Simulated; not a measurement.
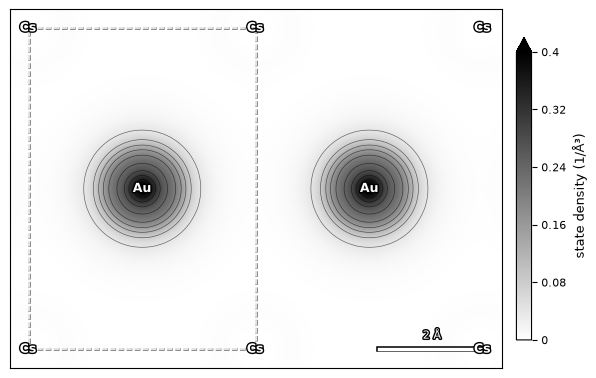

Figure. CsAu. Density of the Kohn–Sham states from −3.0 to 0.0 eV about the valence-band maximum (the whole upper valence band), scaled to one electron a cell: a map on the (011) plane of the conventional cell.

Space group Pm-3m. Spin-orbit coupling, left out here, splits and shifts the levels of such heavy elements, by tenths of an eV up to several eV.

Level of theory: DFT r2SCAN, scalar-relativistic, plane waves, PAW.

In a PAW calculation such maps are meaningful between the atoms, not at the nuclei.

Input file:

```
crystal:
  lattice:
    - [4.258, 0.0, 0.0]
    - [0.0, 4.258, 0.0]
    - [0.0, 0.0, 4.258]
  atoms:
    - { symbol: Cs, position: [0.5, 0.5, 0.5] }
    - { symbol: Au, position: [0.0, 0.0, 0.0] }
basis:
  ecutwfc: 500
  fft_grid_basis: typed
kpoints:
  mp_grid: { grid: [8, 8, 8] }
hamiltonian:
  xc: r2scan
  pseudopotentials: { kind: paw }
scf:
  occupations: { method: gaussian, width: 0.05 }
  n_extra_bands: 6
output:
  forces: true
  stress: false
  eigenvalues: true
  bader: false
  write_density: false
  volumetric_format: npy
  band_densities:
    - { e_range: [-1.25, -0.64] }
    - { e_range: [0.64, 1.25] }
    - { e_range: [-3.67, -0.62] }
    - { e_range: [-9.9, -8.87] }
    - { e_range: [-22.87, -22.66] }
  dos:
    e_range: [-30, 8]
    de: 0.02
    method: { smearing: { sigma: 0.03, scheme: gaussian } }
    projected: { site_lists: { Au: [Au], Cs: [Cs] } }
checkpoint:
  read: start.run
  write: ck
  compress: false
  write_wavefunctions: false
  write_every: 100000
```

Launched as:

```sh
dft run input.yaml --threads 1 --pin off --max-ram 2560MiB --backend cpu --events-out ev --progress --plain --runs-dir out
```

The picture shows the conventional cell (a = 4.26 Å, b = 4.26 Å, c = 4.26 Å, α = 90.00°, β = 90.00°, γ = 90.00°).

> What is the character of these states?

Löwdin projections on the PAW files' atomic orbitals give Au 5d (85 %) and Au 6s (15 %). In space (atomic cells sized by Bader volumes) the density divides as Au about 95 % and Cs little. The group holds 12 electrons when full, in the cell of the calculation (2 atoms). Little of the density lies between the atoms' surroundings.

Timing: of two timed runs behind this (inputs of 2 atoms), the shorter needed 13 s of wall time and the longer 26 s, on one thread of Arm Neoverse N1. The hosts were shared, and the program was a development build.
